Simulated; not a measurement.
Start from this file.

```yaml
crystal:
  lattice:
    - [0.00000, 4.69499, 0.00000]
    - [0.00000, 0.00000, -15.67621]
    - [-4.83867, 0.00000, 0.00000]
  atoms:
    - { symbol: Rb, position: [0.00000, 0.86861, 0.75039] }
    - { symbol: Rb, position: [0.00000, 0.13139, 0.25039] }
    - { symbol: Rb, position: [0.50000, 0.36861, 0.74961] }
    - { symbol: Rb, position: [0.50000, 0.63139, 0.24961] }
```

### Say what kind of structure these coordinates give.

The element is rubidium. Within 0.01 Å the space group is Cmcm (No. 63), base-centred orthorhombic. The cell holds four atoms.

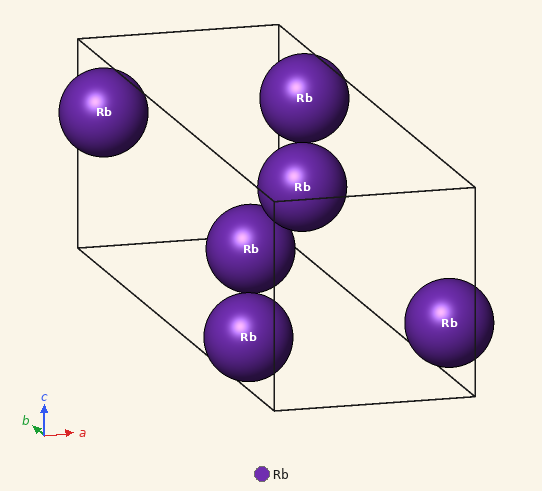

Structure drawing (spheres-only), viewed slightly off an axis. Lines trace the edges of the unit cell.

It goes back to a structure as deposited in the Crystallography Open Database. Earlier steps of the study, as a rule a relaxation of our own, may have changed the cell and positions, so they can lie some per cent off the listed ones. It was run through an electronic-structure code as a DFT input.

Time and hardware: the PBEsol single point behind this (4 atoms in its input) took 2.9 min (wall time) on one thread of Arm Neoverse V1, with a peak memory of 1.5 GiB. The host was shared, and the program was a development build.
